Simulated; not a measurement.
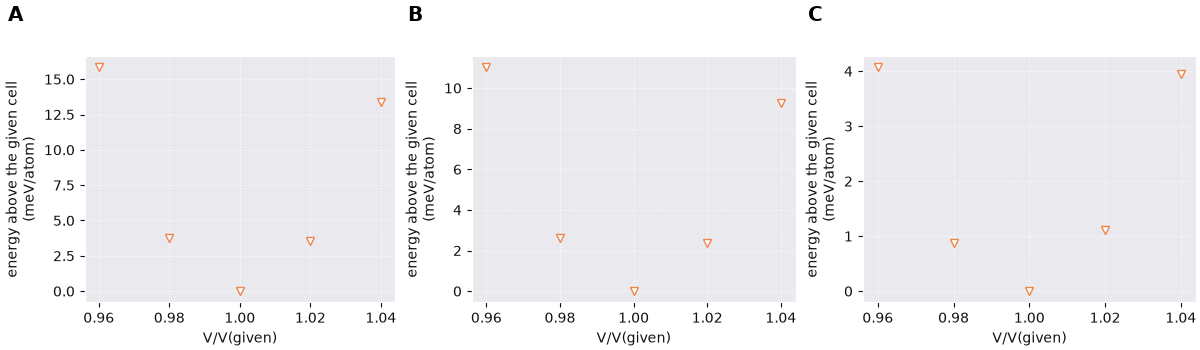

Each panel shows the energy above the given cell against V/V(given) for one of these solids: CdO, Fm-3m (No. 225), 12.4 Å³/atom; HgF, I4/mmm (No. 139), 17.0 Å³/atom; TeRh, P6_3/mmc (No. 194), 19.1 Å³/atom.

Method: plane-wave density functional theory, PAW datasets, Gaussian smearing 0.05 eV: equation of state, the given zero-pressure cell scaled in volume with shape and atoms relaxed (as far as symmetry leaves them free). Level: LDA, no spin polarisation. The state reached is without moments.

Match the panels to the solids.

Answer. A is TeRh (energy above the given cell from 0.00 meV/atom to 15.84 meV/atom); B is CdO (energy above the given cell from 0.00 meV/atom to 11.02 meV/atom); C is HgF (energy above the given cell from 0.00 meV/atom to 4.07 meV/atom).

For HgF, limits of the calculation: no spin-orbit coupling, which matters for these elements.

For TeRh, limits of the calculation: no spin-orbit coupling, which matters for these elements.

Time and hardware: 15 of the runs behind this (inputs of 2 to 4 atoms) took 0.47 to 13 s of wall time each (median 3.3 s), on 4 threads of Arm Neoverse V1 or Arm Neoverse V2. The hosts were shared with other jobs. The program was a development build.
